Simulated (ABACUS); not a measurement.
Ti: geometry relaxation (part 2 of 2)

Continued. System: Ti (Im-3m, 1 atom in the cell). Method: Kohn-Sham DFT of a periodic cell, TM, SG15 ONCV 1.2 PBE, no spin polarisation (ABACUS 3.10.1); cutoff 1319.75 eV, 7×7×7 k-mesh, fermi-dirac of 0.05 eV. The structure derives from an entry of the Crystallography Open Database.

Geometry of the input (Å; fractional positions):
```
2.8423  0.0000  0.0000
-0.9474  2.6797  0.0000
-0.9474  -1.3399  2.3207
Ti 0.0000  0.0000  0.0000
```

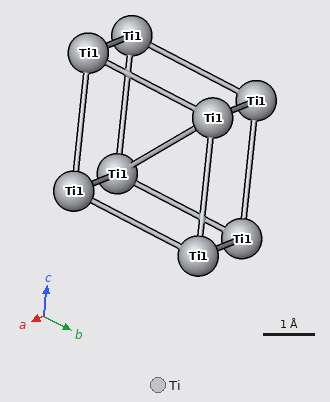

Fig. 1: The geometry at step 1 of the log (ball-and-stick view of the cell of the calculation, seen slightly off an axis; atoms are numbered from 1 in the order of the input).

### The program's output, continued
```
 SETUP K-POINTS
                                    nspin = 1
                   Input type of k points = Monkhorst-Pack(Gamma)
                                   nkstot = 343
                       right hand lattice = 1
(for reciprocal lattice: )
                             BRAVAIS TYPE = 3
                     BRAVAIS LATTICE NAME = 03. Cubic F (face-centered)
                                    ibrav = 3
                       right hand lattice = 1
(for k-lattice: )
                             BRAVAIS TYPE = 3
                     BRAVAIS LATTICE NAME = 03. Cubic F (face-centered)
                                    ibrav = 3
                       right hand lattice = 1
                        ROTATION MATRICES = 48
                               nkstot_ibz = 20
K-POINTS REDUCTION ACCORDING TO SYMMETRY
     IBZ    DIRECT_X    DIRECT_Y    DIRECT_Z  WEIGHT  ibz2bz
       1  0.00000000  0.00000000  0.00000000  0.0029       0
       2 -0.14285714  0.14285714  0.00000000  0.0350       1
       3 -0.28571429  0.28571429  0.00000000  0.0350       2
       4 -0.42857143  0.42857143  0.00000000  0.0350       3
       5 -0.14285714 -0.14285714  0.28571429  0.0700       8
       6 -0.14285714 -0.28571429  0.42857143  0.1399       9
       7  0.42857143  0.42857143  0.14285714  0.0700      10
       8  0.42857143  0.28571429  0.28571429  0.0700      16
       9 -0.14285714 -0.14285714  0.42857143  0.0233      57
      10  0.42857143  0.28571429  0.14285714  0.0700      58
      11 -0.14285714  0.14285714  0.14285714  0.0175      62
      12  0.28571429  0.28571429  0.28571429  0.0233      65
      13  0.28571429  0.14285714 -0.28571429  0.0700      68
      14 -0.42857143  0.42857143  0.14285714  0.0700      74
      15 -0.42857143  0.28571429  0.28571429  0.0700      75
      16  0.42857143  0.28571429  0.42857143  0.0700      81
      17  0.28571429  0.28571429 -0.28571429  0.0175     117
      18 -0.42857143  0.42857143  0.28571429  0.0700     123
      19  0.42857143  0.42857143  0.42857143  0.0233     130
      20 -0.42857143  0.42857143  0.42857143  0.0175     172

                               nkstot now = 20
[... K-POINTS DIRECT COORDINATES: 20 rows ...]

           k-point number in this process = 5
       minimum distributed K point number = 5
[... stars of the k points ...]

[... K-POINTS CARTESIAN COORDINATES: 5 rows ...]

[... K-POINTS DIRECT COORDINATES: 5 rows ...]

 SETUP PLANE WAVES FOR WAVE FUNCTIONS
     energy cutoff for wavefunc (unit:Ry) = 97
              fft grid for wave functions = [ 36, 36, 36 ]
                    number of plane waves = 2243
                         number of sticks = 229

 PARALLEL PW FOR WAVE FUNCTIONS
     PROC   COLUMNS(POT)             PW
        1            229           2243
 --------------- sum -------------------
        1            229           2243

 SETUP NONLOCAL PSEUDOPOTENTIALS IN PLANE WAVE BASIS
 Ti non-local projectors:
 projector 1 L=0
 projector 2 L=0
 projector 3 L=1
 projector 4 L=1
 projector 5 L=2
 projector 6 L=2
      TOTAL NUMBER OF NONLOCAL PROJECTORS = 18

 Init Non-Local PseudoPotential table :
 Init Non-Local-Pseudopotential done.

                                     npwx = 1887

 -------------------------------------------
 SELF-CONSISTENT
 -------------------------------------------
                                 init_chg = atomic

 PW ALGORITHM --------------- ION=   1  ELEC=   1--------------------------------
 Notice: Threshold on eigenvalues was too large.
 hsover_error=0.12 > DRHO=0.0979983
 Origin diag ethr = 0.01
 New diag ethr = 0.000816652

 Density error is 0.0954924349788
                          Error Threshold = 0.000816652238038
----------------------------------------------------------
     Energy           Rydberg                 eV
----------------------------------------------------------
 E_KohnSham     -115.2040876558      -1567.4320250097
 E_Harris       -117.5037342592      -1598.7203222026
 E_Fermi        1.0465497490         14.2390398272
----------------------------------------------------------

 PW ALGORITHM --------------- ION=   1  ELEC=   2--------------------------------

 Density error is 0.011986197534
                          Error Threshold = 0.00079577029149
----------------------------------------------------------
     Energy           Rydberg                 eV
----------------------------------------------------------
 E_KohnSham     -115.2490246570      -1568.0434242783
 E_Harris       -114.3990821208      -1556.4793628122
 E_Fermi        0.9824243570         13.3665691085
----------------------------------------------------------

 PW ALGORITHM --------------- ION=   1  ELEC=   3--------------------------------

 Density error is 0.000647928190055
                          Error Threshold = 9.98849794496e-05
----------------------------------------------------------
     Energy           Rydberg                 eV
----------------------------------------------------------
 E_KohnSham     -115.2544642392      -1568.1174335907
 E_Harris       -115.3550164724      -1569.4855169088
 E_Fermi        0.9997486070         13.6022776234
----------------------------------------------------------

 PW ALGORITHM --------------- ION=   1  ELEC=   4--------------------------------

 Density error is 0.000223954200901
                          Error Threshold = 5.39940158379e-06
----------------------------------------------------------
     Energy           Rydberg                 eV
----------------------------------------------------------
 E_KohnSham     -115.2572048653      -1568.1547217214
 E_Harris       -115.1746825441      -1567.0319479408
 E_Fermi        0.9939774997         13.5237576803
----------------------------------------------------------

 PW ALGORITHM --------------- ION=   1  ELEC=   5--------------------------------

 Density error is 1.91689011837e-06
                          Error Threshold = 1.86628500751e-06
----------------------------------------------------------
     Energy           Rydberg                 eV
----------------------------------------------------------
 E_KohnSham     -115.2572698388      -1568.1556057312
 E_Harris       -115.2533523221      -1568.1023051818
 E_Fermi        0.9956779514         13.5468935113
----------------------------------------------------------

 PW ALGORITHM --------------- ION=   1  ELEC=   6--------------------------------

 Density error is 1.13279303596e-06
                          Error Threshold = 1.59740843197e-08
----------------------------------------------------------
     Energy           Rydberg                 eV
----------------------------------------------------------
 E_KohnSham     -115.2572823385      -1568.1557757979
 E_Harris       -115.2521670578      -1568.0861788335
 E_Fermi        0.9956409484         13.5463900599
----------------------------------------------------------

 PW ALGORITHM --------------- ION=   1  ELEC=   7--------------------------------

 Density error is 4.78974365661e-09
                          Error Threshold = 9.43994196636e-09
----------------------------------------------------------
     Energy           Rydberg                 eV
----------------------------------------------------------
 E_KohnSham     -115.2572827868      -1568.1557818977
 E_KS(sigma->0) -115.2567818754      -1568.1489666489
 E_Harris       -115.2578188299      -1568.1630751382
 E_band         -11.4828575674       -156.2322922386
 E_one_elec     -38.6512063060       -525.8766403349
 E_Hartree      22.8996056770        311.5651191605
 E_xc           -14.1700820128       -192.7938565011
 E_Ewald        -85.3345983223       -1161.0367737248
 E_entropy(-TS) -0.0010018227        -0.0136304974
 E_descf        0.0000000000         0.0000000000
 E_exx          0.0000000000         0.0000000000
 E_Fermi        0.9957869636         13.5483766992
----------------------------------------------------------

 charge density convergence is achieved
 final etot is -1568.1557819 eV
 EFERMI = 13.548376699 eV

 STATE ENERGY(eV) AND OCCUPATIONS    NSPIN == 1
 1/5 kpoint (Cartesian) = 0.0000 0.0000 0.0000 (1865 pws)
       1       -43.6119     0.00583090
       2       -19.3243     0.00583090
       3       -19.3243     0.00583090
       4       -19.3243     0.00583090
       5        7.55493     0.00583090
       6        14.5994    4.32806e-12
       7        14.5994    4.32806e-12
       8        14.5994    4.32806e-12
       9        16.4029    9.36671e-28
      10        16.4029    9.36671e-28

 2/5 kpoint (Cartesian) = -0.050760 0.035893 0.0000 (1887 pws)
       1       -43.5876      0.0699708
       2       -19.4533      0.0699708
       3       -19.3641      0.0699708
       4       -19.3251      0.0699708
       5        8.22657      0.0699708
       6        14.2928    2.39144e-08
       7        14.4480    1.07332e-09
       8        15.1022    2.23180e-15
       9        16.1296    2.65812e-24
      10        16.4274    6.89340e-27

 3/5 kpoint (Cartesian) = -0.10152 0.071786 0.0000 (1884 pws)
       1       -43.5326      0.0699708
       2       -19.7354      0.0699708
       3       -19.4526      0.0699708
       4       -19.3270      0.0699708
       5        9.86147      0.0699708
       6        13.6723     0.00541239
       7        13.8843    8.44430e-05
       8        16.1639    1.33772e-24
       9        16.4012    1.16201e-26
      10        16.5496    5.98346e-28

 4/5 kpoint (Cartesian) = -0.15228 0.10768 0.0000 (1858 pws)
       1       -43.4881      0.0699708
       2       -19.9548      0.0699708
       3       -19.5225      0.0699708
       4       -19.3285      0.0699708
       5        10.9737      0.0699708
       6        13.2283      0.0698549
       7        14.2508    5.53912e-08
       8        16.3859    1.58049e-26
       9        16.7263    1.74509e-29
      10        17.7185    4.20365e-38

 5/5 kpoint (Cartesian) = -0.050760 -0.071786 0.062168 (1875 pws)
       1       -43.5479       0.139942
       2       -19.6452       0.139942
       3       -19.4135       0.139942
       4       -19.3546       0.139942
       5        9.41803       0.139942
       6        13.8786    0.000189394
       7        13.9278    7.08059e-05
       8        15.9105    4.25400e-22
       9        16.1032    9.00812e-24
      10        16.6257    2.60938e-28

------------------------------------------------------------------------------------------
 TOTAL-FORCE (eV/Angstrom)
------------------------------------------------------------------------------------------
                       Ti1         0.0000000000         0.0000000000         0.0000000000
------------------------------------------------------------------------------------------

----------------------------------------------------------------
 TOTAL-STRESS (KBAR)
----------------------------------------------------------------
         0.3735538853        -0.0000000000        -0.0000000001
        -0.0000000000         0.3735538853        -0.0000000001
        -0.0000000001        -0.0000000001         0.3735538852
----------------------------------------------------------------
 TOTAL-PRESSURE: 0.373554 KBAR

 --------------------------------------------
 !FINAL_ETOT_IS -1568.1557818976539238 eV
 --------------------------------------------
```

### File opt.log
```
       Step          Energy          fmax
LBFGS:    0    -1568.150313        0.380176
LBFGS:    1    -1568.154727        0.171160
LBFGS:    2    -1568.155782        0.004001
```

### Trajectory as extended XYZ (Å, eV, eV/Å), 3 frames, from step=0 to step=2
```
1
Lattice="2.8423 0.0000 0.0000 -0.9474 2.6797 0.0000 -0.9474 -1.3399 2.3207" Properties=species:S:1:pos:R:3:forces:R:3 step=0 energy=-1568.15031 pressure_GPa=-3.45
Ti    0.0000    0.0000    0.0000    0.0000   0.0000   0.0000
1
Lattice="2.8269 0.0000 0.0000 -0.9423 2.6652 0.0000 -0.9423 -1.3326 2.3082" Properties=species:S:1:pos:R:3:forces:R:3 step=1 energy=-1568.15473 pressure_GPa=-1.58
Ti    0.0000    0.0000    0.0000    0.0000   0.0000   0.0000
1
Lattice="2.8144 0.0000 0.0000 -0.9381 2.6534 0.0000 -0.9381 -1.3267 2.2979" Properties=species:S:1:pos:R:3:forces:R:3 step=2 energy=-1568.15578 pressure_GPa=0.04
Ti    0.0000    0.0000    0.0000    0.0000   0.0000   0.0000
```
